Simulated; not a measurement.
# Bi: 5 runs along one coordinate

System: Bi (I4/mmm, 1 atom in the cell).
Method: DFT LDA, scalar-relativistic, plane waves, PAW, no spin polarisation.

The 5 runs differ only in the geometry, by a strain of the cell at fixed fractional positions. Against run 3, the strain is εxx = η and εyy = η. The structure derives from a Materials Project entry.

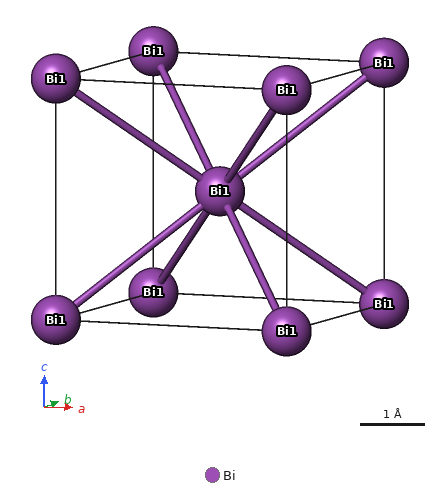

Figure 1. The structure of run 3 (ball-and-stick view of the cell 2 times as large as that of the calculation, set on its symmetry axes, seen slightly off an axis; atoms are numbered from 1 in the order of the input).

### Input of run 3
```yaml
crystal:
  lattice:
    - [-1.9814305318, 1.9814305318, 1.9219876158]
    - [1.9814305318, -1.9814305318, 1.9219876158]
    - [1.9814305318, 1.9814305318, -1.9219876158]
  atoms:
    - { symbol: Bi, position: [0.0, 0.0, 0.0] }
basis:
  ecutwfc: 420
kpoints:
  mp_grid: { grid: [18, 18, 18] }
hamiltonian:
  xc: lda
scf:
  occupations: { method: gaussian, width: 0.15 }
output:
  forces: true
  stress: true
  eigenvalues: true
```

Run 2 differs from it as follows:
```diff
-    - [-1.9814305318, 1.9814305318, 1.9219876158]
-    - [1.9814305318, -1.9814305318, 1.9219876158]
-    - [1.9814305318, 1.9814305318, -1.9219876158]
+    - [-1.9517090738, 1.9517090738, 1.9219876158]
+    - [1.9517090738, -1.9517090738, 1.9219876158]
+    - [1.9517090738, 1.9517090738, -1.9219876158]
```

### Results, with one run withheld

```csv
run,strain parameter η (%),"free energy per atom, from the lowest run given (meV)",pressure (GPa)
1,−3.0000,1.32,2.18
2,−1.5000,?,?
3,0.0000,0.00,−1.67
4,1.5000,14.21,−3.20
5,3.0000,36.97,−4.50
```

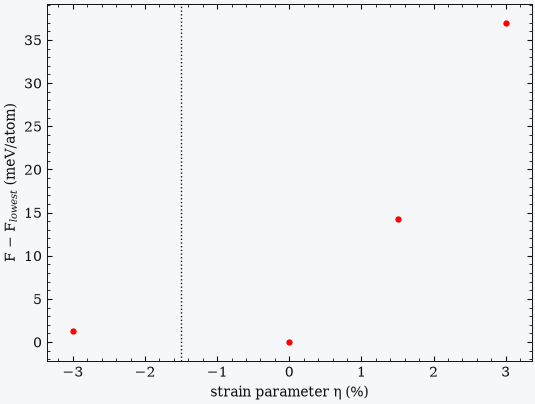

Figure 2. Free energy per atom of the runs given; the dotted line marks run 2.

Fit the runs given and predict run 2.

A quadratic polynomial in the coordinate, fitted to the 4 runs given, misses them by at most 0.30 meV per atom. With x = η − 0.3750, it reads F = 2.7567 + 7.5464 x + 2.1066 x² (meV per atom). At run 2 it gives −3.99 meV per atom, and the run itself gives −4.70. The fit has its minimum at η = −1.4161 %.

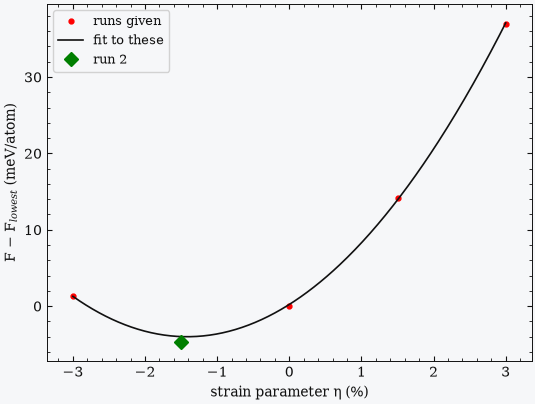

Figure 3. The fit and the withheld run.

### Output, shortened to warnings, some set-up lines, iterations and results (run 2)
```
Basis set: ecut = 420 eV, 587 PW (Γ)
Symmetry: 16 space group operations
k-points: 480 of 5832
Initial density: superposition of atomic densities (neutral atoms: chi_scale 0, normalization atom), corrected by the library's trained network
[...]
SCF iter   1: F=—  HF=-12085.766912 eV  |F-HF|=—  |Δ(HF+E_count)|=         —  Δρ=3.25e-3  dr2=1.57e-3  ethr=1.77e-3  ⟨swp⟩=5.0  Hψ=32066  notcnv=0
SCF iter   2: F=—  HF=-12085.766199 eV  |F-HF|=—  |Δ(HF+E_count)|=   7.13e-4  Δρ=1.99e-3  dr2=6.07e-4  ethr=1.04e-5  ⟨swp⟩=2.6  Hψ=12662  notcnv=0
SCF iter   3: F=—  HF=-12085.766077 eV  |F-HF|=—  |Δ(HF+E_count)|=   1.22e-4  Δρ=4.59e-4  dr2=5.76e-5  ethr=4.05e-6  ⟨swp⟩=2.0  Hψ=8387  notcnv=0
SCF iter   4: F=—  HF=-12085.766056 eV  |F-HF|=—  |Δ(HF+E_count)|=   2.13e-5  Δρ=1.99e-4  dr2=1.43e-5  ethr=3.84e-7  ⟨swp⟩=3.0  Hψ=9565  notcnv=0
SCF iter   5: F=—  HF=-12085.766050 eV  |F-HF|=—  |Δ(HF+E_count)|=   5.38e-6  Δρ=3.98e-5  dr2=5.84e-7  ethr=9.56e-8  ⟨swp⟩=2.9  Hψ=9549  notcnv=0
SCF iter   6: F=-12085.766050 eV  HF=-12085.766050 eV  |F-HF|=4.22e-8  |Δ(HF+E_count)|=   2.05e-7  Δρ=1.33e-5  dr2=4.13e-8  ethr=6.67e-10  ⟨swp⟩=7.5  Hψ=29355  notcnv=0
SCF 1 converged in 6 iterations: F = -12085.766050 eV  dr2 = 4.13e-8
SCF converged after 6 iterations
Free energy (F): -12085.766050 eV
Harris-Foulkes:  -12085.766050 eV  (|F-HF|=4.22e-8)
Internal energy: -12085.756761 eV  (E = F + TS)
E sigma→0 (E₀):  -12085.761406 eV
Entropy (-TS):   -0.009289 eV (-9.289 meV/atom)
Fermi energy:    12.429475 eV
--- Per-component energies (eV) ---
  E_band       = -72.054001
  E_kinetic    = 303.989341
  E_local      = -1357.650351  (includes V_loc(G=0)·N_el)
  E_nonlocal   = 563.709082
  E_hartree    = 426.191555
  E_xc         = -151.227205
  E_vxc        = -145.567054  (∫ρ·V_xc dr)
  E_paw        = -10352.704802  (= ΣΔE_a)
  E_vpaw       = -288.909769  (= ΣTr[D̂ρ^β])
  E_aug_tail   = -0.000527  (compensation charges beyond the density's cutoff)
  E_ewald      = -1518.058970
  E_core_change = -0.004885  (= ΣΔE_core)
  E_smearing   = -0.009289  (= −TS)
  E_closure    = -0.000000  (closes the sum)
  Σ components = -12085.766050   (vs F -12085.766050, Δ=0.00e0)
--- Forces (eV/Å), atoms counted from 1 ---
  atom   1  Bi    -0.00000000     0.00000000     0.00000000
  max |Σ_I F_I| component: 1.73e-31 eV/Å
--- Stress (GPa, compression-positive) ---
        0.068445      -0.000000       0.000000
       -0.000000       0.068445       0.000000
        0.000000      -0.000000       0.177135
  P = ⅓ Tr σ = 0.1047 GPa (1.047 kbar)
```

Notes: Spin–orbit coupling is left out, which matters for Bi.

Cost: 5 timed runs behind this (LDA single point) needed 1.5 to 3.9 s of wall time each (median 3.6 s), on one thread (processor not recorded). The program was a development build.
